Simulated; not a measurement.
**AgCl: density, localisation and related maps**

Input

```
crystal:
  lattice:
    - [3.433973, 0.0, 0.0]
    - [0.0, 3.433973, 0.0]
    - [0.0, 0.0, 3.433973]
  atoms:
    - { symbol: Ag, position: [0.0, 0.0, 0.0] }
    - { symbol: Cl, position: [0.5, 0.5, 0.5] }
basis:
  ecutwfc: 420
kpoints:
  mp_grid: { grid: [10, 10, 10] }
hamiltonian:
  xc: pbesol
scf:
  occupations: { method: gaussian, width: 0.02 }
output:
  forces: true
  stress: true
  eigenvalues: true
  write_density: true
  write_potential: true
  elf: true
  volumetric_format: npy
relax:
  adjacent_minimum: "off"
  f_tol: 0.005
  max_steps: 80
  cell: { stress_tol: 0.05 }
```

Run with:

```sh
dft run input.yaml --threads 4 --pin off --max-ram 9216MiB --backend cpu --events-out ev --progress --plain --runs-dir out
```

Below, planes, directions and counts refer to the conventional cell (a = 3.33 Å, b = 3.33 Å, c = 3.33 Å, α = 90.00°, β = 90.00°, γ = 90.00°).

The fields are those of the relaxed geometry.

Space group Pm-3m; a cell that goes back to a database of computed crystals (as listed there, or changed since), not necessarily the ambient phase.

The calculation used DFT PBEsol, scalar-relativistic, plane waves, PAW.

In a PAW calculation such maps are meaningful between the atoms, not at the nuclei.

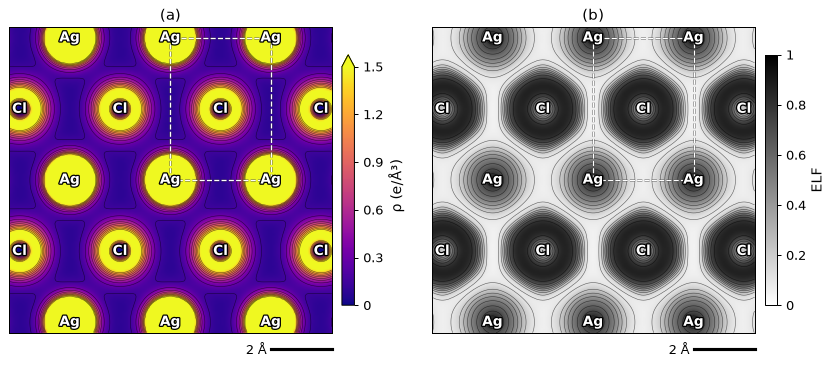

Figure 1. (a) valence electron density; (b) ELF on the (101̄) plane of the conventional cell.

Q: Read the bonding off the picture.

A:
- Atoms in the plane: Ag and Cl.
- Ag–Cl (2.88 Å): the density is about 0.19 e/Å³ at the midpoint; the ELF peaks at about 0.85 in the valence shell of Cl, 0.8 Å from its nucleus, and drops to about 0.10 between the two atoms; no localised pair shows between them.
- Between the atoms the lowest density in this plane is 0.08 e/Å³.
- The features right at Ag lie inside the PAW spheres, where the map follows smoothed inner orbitals and isn't to be read closely.

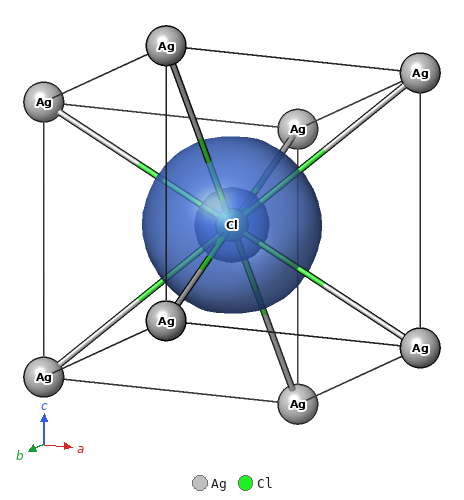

Figure 2. Isosurface of the electron localisation function at 0.75 (blue), seen at an oblique angle. Only the valence region is drawn (cores and ρ < 0.01 e/Å³ removed). Sticks mark near contacts.

Q: Where are the electrons localised?

A: The surface consists of one region wrapped around Cl (its valence shell), counted in one cell of 2 atoms. Any copies at cell faces, edges or corners count once.

Q: Does the calculation give a band gap?

A: It is gapped, with a Kohn–Sham gap of 0.45 eV on the k-point mesh, an upper bound to the gap of this method.

Cost: a run of the PBEsol cell relaxation behind this (2 atoms in its input) took 2.7 s on 4 threads of Arm Neoverse V2, with a peak memory of 0.34 GiB. The host was shared, so the time is rough. The program was a development build.
